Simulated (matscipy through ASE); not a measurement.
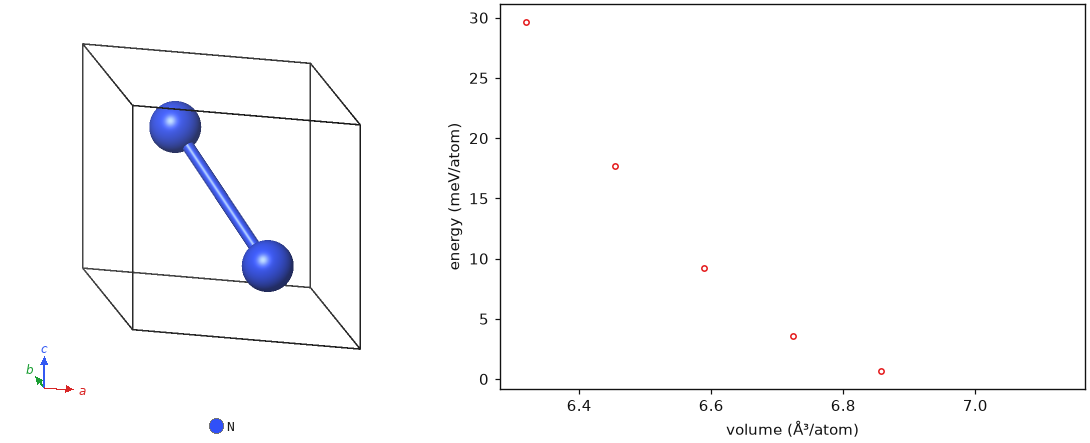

The figure shows the energy against volume for N, space group P6_3/mmc (No. 194). The conventional cell is drawn beside the plot.

Starting cell:
```
CELL_PARAMETERS angstrom
2.51947 0.00000 0.00000
-1.25974 2.18193 0.00000
0.00000 0.00000 2.44600
ATOMIC_POSITIONS crystal
N 0.33333 0.66667 0.75000
N 0.66667 0.33333 0.25000
```

How it was computed, with matscipy through ASE ASE 3.29.0, matscipy 1.3.0: interatomic potential or force field; energies at scaled volumes of the given cell, shape and fractions fixed unless a setting frees them, counted from the fit's minimum, third-order Birch-Murnaghan fit.

- method: Tersoff-Brenner
- potentials: Kioseoglou_PSSb_245_1118_AlN

The points at volume 6.9921 Å³/atom and 7.1266 Å³/atom are left out of the plot. What values does the calculation give there?

```
volume (Å³/atom)  energy (meV/atom)
          6.9921               0.04
          7.1266               1.51
```

Caveats: cell outside the fitted systems; the atomic fractions, and in a volume scan the shape, are frozen while scaling, which makes layered, chain and framework solids too stiff.

The calculation behind this took 1.2 s of wall time on one thread of Intel Xeon Platinum 8259CL (Skylake/Cascade Lake). The host was shared with other jobs.
